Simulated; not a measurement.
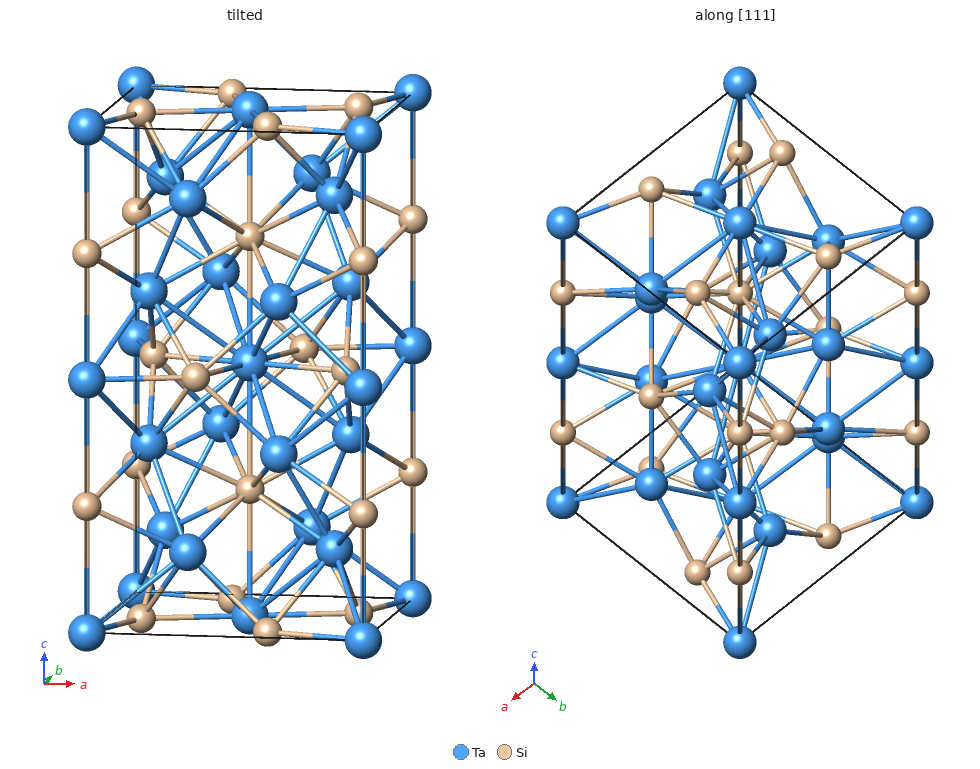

We look at a ball-and-stick model of the crystal slightly off an axis and along [111]. One conventional unit cell is framed, with atoms on its boundary repeated. Cell: a = 6.473 Å, b = 6.473 Å, c = 11.793 Å, α = 90.00°, β = 90.00°, γ = 90.00°.

What structure is drawn here?

It has the composition Ta5Si3. The lattice is body-centred tetragonal and the space group I4/mcm (No. 140). Cell content 20 Ta, 12 Si; Z = 4. Ta takes two kinds of site: 16l with five Si and four Ta (about 2.6 to 2.7 Å to Si, 2.8 to 3.0 Å to Ta); 4c with eight Ta and six Si (about 3.0 Å to Ta, 2.5 to 2.9 Å to Si). Si takes two kinds of site: 4a with ten Ta at about 2.7 to 2.9 Å; 8h with eight Ta and one Si (about 2.5 to 2.6 Å to Ta, 2.4 Å to Si). Not all metal-metal contacts are counted. The bonds build a three-dimensional framework.

The initial geometry was a structure as deposited in the Crystallography Open Database. The cell was then strained or its atoms displaced on purpose. The atoms were relaxed in a fixed cell with DFT, PBE, plane-wave PAW, scalar-relativistic, frozen cores.

At this level of theory the cell isn't at rest (compressed, at 9 GPa), so its distances can differ from those at equilibrium, the more so the softer the solid.

Timing: the run behind this (16 atoms in its input) took 83 s of wall time on 4 threads of Intel Xeon Platinum 8259CL (Skylake/Cascade Lake), with a peak memory of 1.7 GiB. Command: `dft run input.yaml --threads 4 --pin off --max-ram 8192MiB --backend cpu --events-out ev --progress --plain --runs-dir out`. The host was shared with other jobs. The program was a development build.
